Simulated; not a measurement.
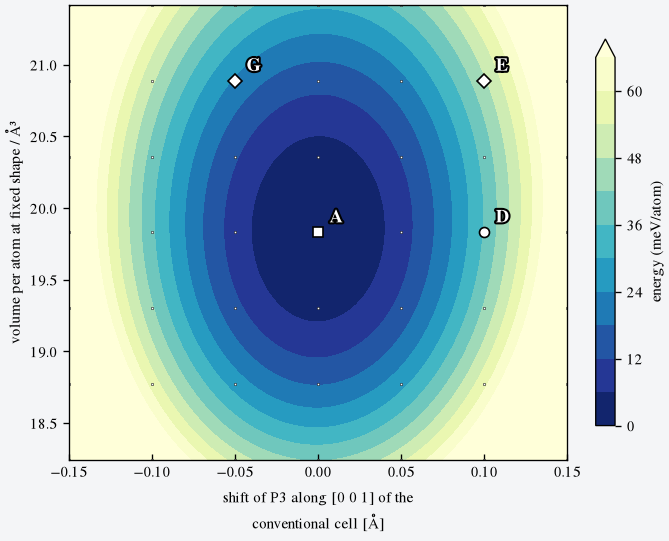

AlGaP2 (P-4m2, No. 115; 4 atoms in the cell). The energy is mapped over a free internal coordinate and the cell. First axis: shift of P3 along [0 0 1] of the conventional cell, Cartesian (0 0 1), its symmetry partners moved as symmetry demands (measured in the relaxed cell). Second axis: volume per atom at fixed shape. Nothing is relaxed (all other coordinates fixed). Grid: 7 × 7 points. Points are written as (first, second). All energies are given in meV/atom relative to the lowest grid point. All numbers below come from DFT LDA, scalar-relativistic, plane waves, PAW. Settings: cutoff 420 eV, k-mesh 8×8×6 in the order of the run's cell vectors, gaussian smearing 0.05 eV, no spin polarisation.

The picture shows filled contours, dots at the grid points, one colour for all values above the top of the scale, lettered points. Between grid points the surface is interpolated.

**What kind of point is each of A, D, E, G: minimum, saddle, maximum or slope?**

A: minimum; D: on a slope; E: on a slope; G: on a slope. (In these two coordinates alone; a stationary point may lie a little off the grid point.)

**Rank the lettered points by energy, lowest first.**

A (0 meV/atom), G (23 meV/atom), D (37 meV/atom), E (47 meV/atom).

PAW datasets: the set soft_1.

The run behind this (4 atoms in its input) took 15 min on one thread of Arm Neoverse N1. The command was `dft run input.yaml --threads 1 --pin off --max-ram 2048MiB --backend cpu --events-out ev --progress --plain --runs-dir out`. The host was shared, and the program was a development build.
